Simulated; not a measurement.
Start from this file.

```
CELL_PARAMETERS angstrom
3.53030 0.00000 0.00000
0.00000 3.53030 0.00000
0.00000 0.00000 3.53030
ATOMIC_POSITIONS crystal
Tl 0.50000 0.50000 0.50000
S 0.00000 0.00000 0.00000
```

Question: Describe what this structure looks like.

Answer: Chemical formula TlS. It is primitive cubic, space group Pm-3m (No. 221). In terms of structure types, this is caesium chloride (CsCl, B2) type. Counting shared atoms by their share gives 1 Tl, 1 S, or 2 atoms. Tl is coordinated by eight S in a cubic arrangement at 3.06 Å. The neighbours of S are eight Tl in a cubic arrangement at 3.06 Å. The bonds build a three-dimensional framework.

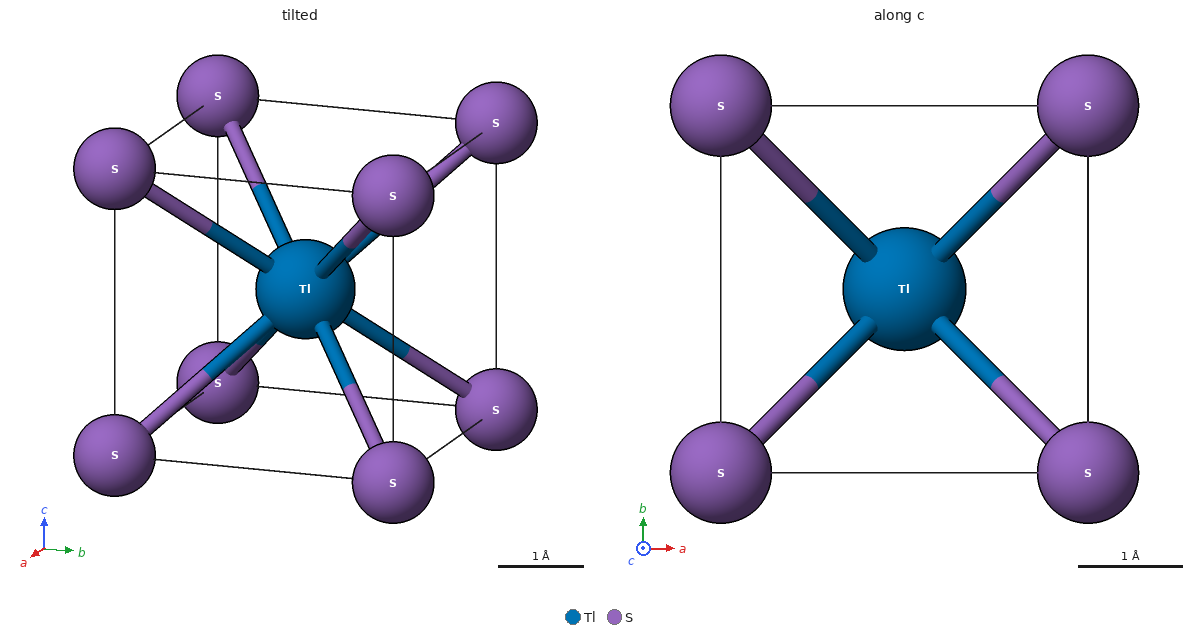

The figure gives a ball-and-stick picture of the atoms, viewed slightly off an axis and along the c axis. Thin lines show the conventional unit cell, with boundary atoms drawn in all their periodic places. Colours: thallium blue, sulfur purple.

The model was built from a structure listed in the Materials Project. The cell was then strained or its atoms displaced on purpose. It was run through an electronic-structure code as a DFT input.

The r2SCAN single point behind this (2 atoms in its input) took 13 s of wall time on one thread (processor not recorded). Launch command: `dft run input.yaml --threads 1 --pin off --max-ram 1331MiB --backend cpu --events-out ev --progress --plain --runs-dir out`. The program was a development build.
